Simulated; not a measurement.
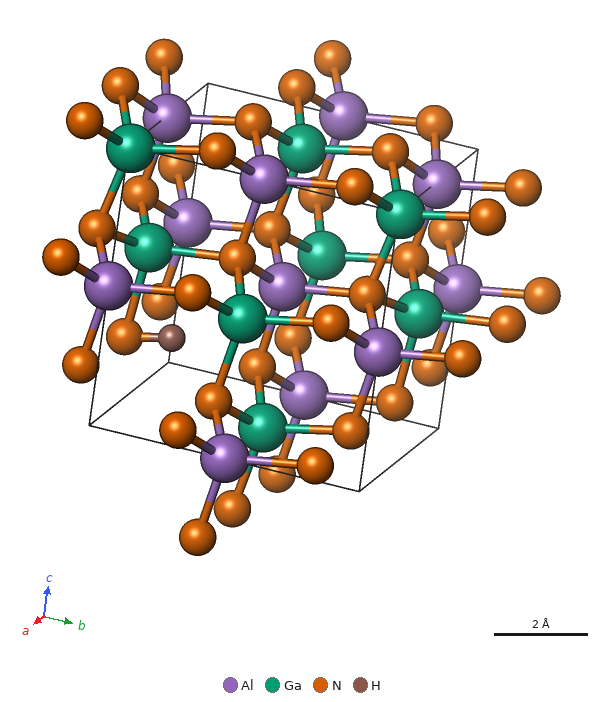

The starting structure (ball-and-stick view of the cell of the calculation, seen slightly off an axis; bonded neighbours outside the cell are drawn too). An atom can appear more than once, as a periodic image.

# Nudged elastic band of Al$_{4}$Ga$_{4}$HN$_{8}$ (charge +1) (part 1 of 3)

The run: nudged elastic band of Al$_{4}$Ga$_{4}$HN$_{8}$ (defect cell, 17 atoms in the cell, total charge +1). Method and program: DFT PBE, scalar-relativistic, plane waves, PAW, no spin polarisation.

The structure derives from a Materials Project entry. It belongs to a series of runs on one base structure; here: climbing-image band for the jump of H by 1.26 A.

**The program's output**
```
Warning: neb: disabling space-group detection — the band's intermediate images generally break the endpoint symmetry, so no spatial operation reduces the k-mesh or symmetrises the density, except that a semilocal band can use its path's symmetry ahead of convergence; time reversal is kept, so that k and −k are solved as one point where they differ and the mesh holds both, and exact exchange and, on two spinor components, a DFT+U term hold to it where the run has them: on two components no moment then forms, and a state that bears one, which a typed moment (crystal.atoms[].spin; refused beside efield: under a hybrid functional) reaches, can lie lower, under hf by electronvolts; crystal.symmetry.detect: false (a key that needs symmetry detection or time reversal refuses this as the deck is read) with time_reversal: false beside it drops time reversal too
Engine: dft, x86_64-unknown-linux-gnu
Pseudopotentials: kind: paw
Pseudopotential: Al, paw, valence charge 3, recommended cutoff 420 eV (normal), Al.paw
Pseudopotential: Ga, paw, valence charge 13, recommended cutoff 420 eV (normal), Ga.paw
Pseudopotential: N, paw, valence charge 5, recommended cutoff 420 eV (normal), N.paw
Pseudopotential: H, paw, valence charge 1, recommended cutoff 420 eV (normal), H.paw
Functional definition: PBE
  parameter kappa = 0.804
  parameter beta = 0.06672455060314922
  exchange = pbe_x(kappa = kappa, mu = beta*pi^2/3)
  correlation = pbe_c(beta = beta)
parallel-image band execution: 2 concurrent image workers
NEB image 0
Crystal: 17 atoms, lattice volume = 179.203 Å³
Basis set: ecut = 420 eV, 3495 PW (Γ), exchange–correlation on 90×90×90 points (8 copies of the dense FFT grid, shifted against one another)
Bands: 69, of which v1, the nominal top of the filled ones, is band 52 counted from 1 (51 counted from 0)
Symmetry: 1 space group operations
k-points: 14 of 27 (time reversal used)
Non-local potential: Al, projectors of the file, l = 0: 2, l = 1: 2, l = 2: 1
Non-local potential: Ga, projectors of the file, l = 0: 2, l = 1: 2, l = 2: 3, l = 3: 1
Non-local potential: N, projectors of the file, l = 0: 2, l = 1: 2, l = 2: 1
Non-local potential: H, projectors of the file, l = 0: 2, l = 1: 1
PAW form: soft (Blöchl's): semilocal exchange-correlation on the pseudo side does not see the compensation charge
PAW one-centre angular grid: Al, 110 points (default); XC on 64 Gauss nodes
PAW one-centre angular grid: Ga, 590 points (default); XC on 64 Gauss nodes
PAW one-centre angular grid: N, 110 points (default); XC on 64 Gauss nodes
PAW one-centre angular grid: H, 110 points (default); XC on 64 Gauss nodes
Initial density: superposition of atomic densities (neutral atoms scaled as one to the charged cell's electrons: chi_scale 0, normalization atom), corrected by the library's trained network
Initial wavefunctions: pseudopotential atomic-orbital guess
Functional: x = pbe(κ = 0.804, μ = 0.2195149727645171), c = pbe(β = 0.06672455060314922)
SCF iter   1: F=—  HF=-20393.351931 eV  |F-HF|=—  |Δ(HF+E_count)|=         —  Δρ=3.14e-2  dr2=1.36e0  ethr=1.77e-3  ⟨swp⟩=6.1  Hψ=3891  notcnv=0  defer=59
preconditioner: auto → Resta (q_TF=auto, 2.492 Å⁻¹)  ε∞=4.0  [insulator: Δε(μ)=2.664 eV  Ē_g=16.286 eV  σ=0.020 eV  W_gap=1.00  n_scr=58 (ndim 8)  ℏωp=28.3 eV  f_vac=0.000  D(μ)=0.00/eV (n_scr^D=0)  ε∞_Penn≈4.0]
SCF iter   2: F=—  HF=-20392.852606 eV  |F-HF|=—  |Δ(HF+E_count)|=   4.99e-1  Δρ=9.19e-3  dr2=1.79e-1  ethr=1.31e-3  ⟨swp⟩=2.6  Hψ=1883  notcnv=0  defer=149
SCF iter   3: F=—  HF=-20392.758571 eV  |F-HF|=—  |Δ(HF+E_count)|=   9.40e-2  Δρ=4.42e-3  dr2=4.31e-2  ethr=1.72e-4  ⟨swp⟩=2.0  Hψ=1612  notcnv=0  defer=149
SCF iter   4: F=—  HF=-20392.748172 eV  |F-HF|=—  |Δ(HF+E_count)|=   1.04e-2  Δρ=1.40e-3  dr2=2.22e-3  ethr=4.15e-5  ⟨swp⟩=2.9  Hψ=1670  notcnv=0  defer=149
SCF iter   5: F=—  HF=-20392.751105 eV  |F-HF|=—  |Δ(HF+E_count)|=   2.93e-3  Δρ=8.07e-4  dr2=8.68e-4  ethr=2.13e-6  ⟨swp⟩=2.0  Hψ=1628  notcnv=0  defer=149
SCF iter   6: F=—  HF=-20392.750988 eV  |F-HF|=—  |Δ(HF+E_count)|=   1.16e-4  Δρ=9.96e-5  dr2=1.81e-5  ethr=8.34e-7  ⟨swp⟩=2.2  Hψ=1500  notcnv=0  defer=149
SCF iter   7: F=—  HF=-20392.751057 eV  |F-HF|=—  |Δ(HF+E_count)|=   6.88e-5  Δρ=6.47e-5  dr2=6.98e-6  ethr=1.74e-8  ⟨swp⟩=2.0  Hψ=1694  notcnv=0  defer=149
SCF iter   8: F=—  HF=-20392.751057 eV  |F-HF|=—  |Δ(HF+E_count)|=   3.36e-8  Δρ=1.93e-5  dr2=7.60e-7  ethr=6.71e-9  ⟨swp⟩=2.2  Hψ=1542  notcnv=0  defer=149
SCF iter   9: F=-20392.751057 eV  HF=-20392.751057 eV  |F-HF|=1.10e-9  |Δ(HF+E_count)|=   8.95e-8  Δρ=3.35e-6  dr2=2.61e-8  ethr=9.62e-11  ⟨swp⟩=5.0  Hψ=3385  notcnv=0
SCF 1 converged in 9 iterations: F = -20392.751057 eV  dr2 = 2.61e-8
  greatest PAW one-centre occupation: 0.995 electrons in one spin orbital (limit 2), on the Ga atom at site 5 (counted from 0), in its partial waves of l = 2
NSCF: frozen V_eff on 14 k-points
NEB image 4
SCF iter   1: F=—  HF=-20393.351853 eV  |F-HF|=—  |Δ(HF+E_count)|=         —  Δρ=3.14e-2  dr2=1.36e0  ethr=1.77e-3  ⟨swp⟩=6.1  Hψ=3917  notcnv=0  defer=62
SCF iter   2: F=—  HF=-20392.852586 eV  |F-HF|=—  |Δ(HF+E_count)|=   4.99e-1  Δρ=9.19e-3  dr2=1.79e-1  ethr=1.31e-3  ⟨swp⟩=2.6  Hψ=1884  notcnv=0  defer=149
SCF iter   3: F=—  HF=-20392.758543 eV  |F-HF|=—  |Δ(HF+E_count)|=   9.40e-2  Δρ=4.42e-3  dr2=4.31e-2  ethr=1.72e-4  ⟨swp⟩=2.0  Hψ=1612  notcnv=0  defer=149
SCF iter   4: F=—  HF=-20392.748163 eV  |F-HF|=—  |Δ(HF+E_count)|=   1.04e-2  Δρ=1.40e-3  dr2=2.21e-3  ethr=4.15e-5  ⟨swp⟩=2.9  Hψ=1664  notcnv=0  defer=149
SCF iter   5: F=—  HF=-20392.751098 eV  |F-HF|=—  |Δ(HF+E_count)|=   2.93e-3  Δρ=8.01e-4  dr2=8.54e-4  ethr=2.13e-6  ⟨swp⟩=2.0  Hψ=1628  notcnv=0  defer=149
SCF iter   6: F=—  HF=-20392.750985 eV  |F-HF|=—  |Δ(HF+E_count)|=   1.13e-4  Δρ=9.90e-5  dr2=1.80e-5  ethr=8.21e-7  ⟨swp⟩=2.2  Hψ=1500  notcnv=0  defer=149
SCF iter   7: F=—  HF=-20392.751057 eV  |F-HF|=—  |Δ(HF+E_count)|=   7.20e-5  Δρ=6.53e-5  dr2=7.13e-6  ethr=1.73e-8  ⟨swp⟩=2.0  Hψ=1694  notcnv=0  defer=149
SCF iter   8: F=—  HF=-20392.751057 eV  |F-HF|=—  |Δ(HF+E_count)|=   1.47e-7  Δρ=1.87e-5  dr2=7.24e-7  ethr=6.85e-9  ⟨swp⟩=2.2  Hψ=1542  notcnv=0  defer=149
SCF iter   9: F=-20392.751057 eV  HF=-20392.751057 eV  |F-HF|=1.23e-9  |Δ(HF+E_count)|=   9.68e-8  Δρ=3.29e-6  dr2=2.46e-8  ethr=9.62e-11  ⟨swp⟩=5.0  Hψ=3325  notcnv=0
SCF 2 converged in 9 iterations: F = -20392.751057 eV  dr2 = 2.46e-8
  greatest PAW one-centre occupation: 0.995 electrons in one spin orbital (limit 2), on the Ga atom at site 4 (counted from 0), in its partial waves of l = 2
NSCF: frozen V_eff on 14 k-points
NEB end point (image 0): max|allowed force component| = 1.533e-2 eV/Å (the criterion of neb.relax_end_points is 1.000e-2)
NEB end point (image 4): max|allowed force component| = 1.533e-2 eV/Å (the criterion of neb.relax_end_points is 1.000e-2)
NEB image 1
SCF iter   1: F=—  HF=-20392.611232 eV  |F-HF|=—  |Δ(HF+E_count)|=         —  Δρ=3.17e-2  dr2=1.46e0  ethr=1.77e-3  ⟨swp⟩=6.1  Hψ=3867  notcnv=0  defer=60
preconditioner: auto → Resta (q_TF=auto, 2.492 Å⁻¹)  ε∞=4.1  [insulator: Δε(μ)=2.529 eV  Ē_g=16.151 eV  σ=0.020 eV  W_gap=1.00  n_scr=58 (ndim 8)  ℏωp=28.3 eV  f_vac=0.000  D(μ)=0.00/eV (n_scr^D=0)  ε∞_Penn≈4.1]
SCF iter   2: F=—  HF=-20392.089598 eV  |F-HF|=—  |Δ(HF+E_count)|=   5.22e-1  Δρ=9.83e-3  dr2=2.38e-1  ethr=1.40e-3  ⟨swp⟩=2.2  Hψ=1885  notcnv=0  defer=134
SCF iter   3: F=—  HF=-20391.978781 eV  |F-HF|=—  |Δ(HF+E_count)|=   1.11e-1  Δρ=4.57e-3  dr2=5.50e-2  ethr=2.29e-4  ⟨swp⟩=2.1  Hψ=1635  notcnv=0  defer=134
SCF iter   4: F=—  HF=-20391.963674 eV  |F-HF|=—  |Δ(HF+E_count)|=   1.51e-2  Δρ=1.80e-3  dr2=4.34e-3  ethr=5.29e-5  ⟨swp⟩=3.0  Hψ=1699  notcnv=0  defer=134
SCF iter   5: F=—  HF=-20391.965322 eV  |F-HF|=—  |Δ(HF+E_count)|=   1.65e-3  Δρ=2.45e-4  dr2=1.61e-4  ethr=4.17e-6  ⟨swp⟩=2.0  Hψ=1881  notcnv=0  defer=134
SCF iter   6: F=—  HF=-20391.965293 eV  |F-HF|=—  |Δ(HF+E_count)|=   2.86e-5  Δρ=8.09e-5  dr2=2.26e-5  ethr=1.55e-7  ⟨swp⟩=2.2  Hψ=1598  notcnv=0  defer=134
SCF iter   7: F=—  HF=-20391.965300 eV  |F-HF|=—  |Δ(HF+E_count)|=   7.07e-6  Δρ=2.77e-5  dr2=1.36e-6  ethr=2.17e-8  ⟨swp⟩=2.0  Hψ=1549  notcnv=0  defer=134
SCF iter   8: F=—  HF=-20391.965300 eV  |F-HF|=—  |Δ(HF+E_count)|=   7.52e-7  Δρ=1.46e-5  dr2=3.09e-7  ethr=1.31e-9  ⟨swp⟩=2.0  Hψ=1560  notcnv=0  defer=134
SCF iter   9: F=-20391.965299 eV  HF=-20391.965300 eV  |F-HF|=3.34e-8  |Δ(HF+E_count)|=   2.06e-7  Δρ=4.27e-6  dr2=4.12e-8  ethr=9.62e-11  ⟨swp⟩=4.0  Hψ=3200  notcnv=0
SCF 3 converged in 9 iterations: F = -20391.965299 eV  dr2 = 4.12e-8
  greatest PAW one-centre occupation: 0.995 electrons in one spin orbital (limit 2), on the Ga atom at site 6 (counted from 0), in its partial waves of l = 2
NEB image 2
SCF iter   1: F=—  HF=-20392.122590 eV  |F-HF|=—  |Δ(HF+E_count)|=         —  Δρ=3.26e-2  dr2=1.64e0  ethr=1.77e-3  ⟨swp⟩=6.4  Hψ=3832  notcnv=0  defer=65
preconditioner: auto → Resta (q_TF=auto, 2.492 Å⁻¹)  ε∞=4.1  [insulator: Δε(μ)=2.317 eV  Ē_g=16.110 eV  σ=0.020 eV  W_gap=1.00  n_scr=58 (ndim 8)  ℏωp=28.3 eV  f_vac=0.000  D(μ)=0.00/eV (n_scr^D=0)  ε∞_Penn≈4.1]
SCF iter   2: F=—  HF=-20391.554998 eV  |F-HF|=—  |Δ(HF+E_count)|=   5.68e-1  Δρ=1.07e-2  dr2=3.07e-1  ethr=1.58e-3  ⟨swp⟩=2.3  Hψ=1845  notcnv=0  defer=136
SCF iter   3: F=—  HF=-20391.421879 eV  |F-HF|=—  |Δ(HF+E_count)|=   1.33e-1  Δρ=4.99e-3  dr2=7.04e-2  ethr=2.96e-4  ⟨swp⟩=2.0  Hψ=1629  notcnv=0  defer=136
SCF iter   4: F=—  HF=-20391.400105 eV  |F-HF|=—  |Δ(HF+E_count)|=   2.18e-2  Δρ=2.06e-3  dr2=6.62e-3  ethr=6.77e-5  ⟨swp⟩=3.0  Hψ=1800  notcnv=0  defer=136
SCF iter   5: F=—  HF=-20391.400469 eV  |F-HF|=—  |Δ(HF+E_count)|=   3.64e-4  Δρ=2.73e-4  dr2=2.35e-4  ethr=6.36e-6  ⟨swp⟩=2.0  Hψ=1723  notcnv=0  defer=136
SCF iter   6: F=—  HF=-20391.400419 eV  |F-HF|=—  |Δ(HF+E_count)|=   4.94e-5  Δρ=9.97e-5  dr2=3.48e-5  ethr=2.26e-7  ⟨swp⟩=2.0  Hψ=1533  notcnv=0  defer=136
SCF iter   7: F=—  HF=-20391.400393 eV  |F-HF|=—  |Δ(HF+E_count)|=   2.60e-5  Δρ=2.05e-5  dr2=1.03e-6  ethr=3.34e-8  ⟨swp⟩=2.0  Hψ=1470  notcnv=0  defer=136
SCF iter   8: F=—  HF=-20391.400393 eV  |F-HF|=—  |Δ(HF+E_count)|=   1.43e-8  Δρ=8.54e-6  dr2=9.75e-8  ethr=9.62e-11  ⟨swp⟩=4.0  Hψ=3206  notcnv=0
SCF iter   9: F=-20391.400393 eV  HF=-20391.400393 eV  |F-HF|=5.91e-8  |Δ(HF+E_count)|=   5.79e-8  Δρ=4.37e-6  dr2=2.36e-8  ethr=9.37e-11  ⟨swp⟩=4.0  Hψ=3197  notcnv=0
SCF 4 converged in 9 iterations: F = -20391.400393 eV  dr2 = 2.36e-8
NEB image 3
SCF iter   1: F=—  HF=-20392.611298 eV  |F-HF|=—  |Δ(HF+E_count)|=         —  Δρ=3.17e-2  dr2=1.46e0  ethr=1.77e-3  ⟨swp⟩=6.1  Hψ=3873  notcnv=0  defer=59
SCF iter   2: F=—  HF=-20392.089598 eV  |F-HF|=—  |Δ(HF+E_count)|=   5.22e-1  Δρ=9.83e-3  dr2=2.38e-1  ethr=1.40e-3  ⟨swp⟩=2.2  Hψ=1886  notcnv=0  defer=134
SCF iter   3: F=—  HF=-20391.978759 eV  |F-HF|=—  |Δ(HF+E_count)|=   1.11e-1  Δρ=4.57e-3  dr2=5.49e-2  ethr=2.29e-4  ⟨swp⟩=2.1  Hψ=1635  notcnv=0  defer=134
SCF iter   4: F=—  HF=-20391.963672 eV  |F-HF|=—  |Δ(HF+E_count)|=   1.51e-2  Δρ=1.80e-3  dr2=4.33e-3  ethr=5.28e-5  ⟨swp⟩=3.0  Hψ=1695  notcnv=0  defer=134
SCF iter   5: F=—  HF=-20391.965326 eV  |F-HF|=—  |Δ(HF+E_count)|=   1.65e-3  Δρ=2.45e-4  dr2=1.61e-4  ethr=4.17e-6  ⟨swp⟩=2.0  Hψ=1881  notcnv=0  defer=134
SCF iter   6: F=—  HF=-20391.965291 eV  |F-HF|=—  |Δ(HF+E_count)|=   3.54e-5  Δρ=8.06e-5  dr2=2.26e-5  ethr=1.55e-7  ⟨swp⟩=2.2  Hψ=1617  notcnv=0  defer=134
SCF iter   7: F=—  HF=-20391.965300 eV  |F-HF|=—  |Δ(HF+E_count)|=   9.19e-6  Δρ=2.49e-5  dr2=1.18e-6  ethr=2.17e-8  ⟨swp⟩=2.0  Hψ=1541  notcnv=0  defer=134
SCF iter   8: F=—  HF=-20391.965300 eV  |F-HF|=—  |Δ(HF+E_count)|=   4.51e-7  Δρ=1.51e-5  dr2=3.01e-7  ethr=1.13e-9  ⟨swp⟩=2.0  Hψ=1559  notcnv=0  defer=134
SCF iter   9: F=-20391.965299 eV  HF=-20391.965300 eV  |F-HF|=3.79e-8  |Δ(HF+E_count)|=   2.53e-7  Δρ=4.26e-6  dr2=3.83e-8  ethr=9.62e-11  ⟨swp⟩=4.0  Hψ=3200  notcnv=0
SCF 5 converged in 9 iterations: F = -20391.965299 eV  dr2 = 3.83e-8
NEB iter   1: max|band force component| = 2.015e0 eV/Å  barrier→ = 1.3507 eV  barrier← = 1.3507 eV  Δτ_max = 0.1510 Å  (45 SCF iters)
NEB image 1
Initial density: handed on by an earlier stage of this run
Initial wavefunctions: those handed on with the density
iter 1 solved again at ethr=7.04e-5 eV; its pass at ethr=3.10e-3 eV (dr2=7.32e-2 eV) is discarded
```

Run time: a run of the PBE path search behind this (17 atoms in its input) took 72 s of wall time on 4 threads of Intel Xeon Platinum 8488C (Sapphire Rapids), with a peak memory of 1.2 GiB. Launch command: `dft run input.yaml --threads 4 --pin off --max-ram 8192MiB --backend cpu --events-out ev --progress --plain --runs-dir out`. The host was shared, and the program was a development build.
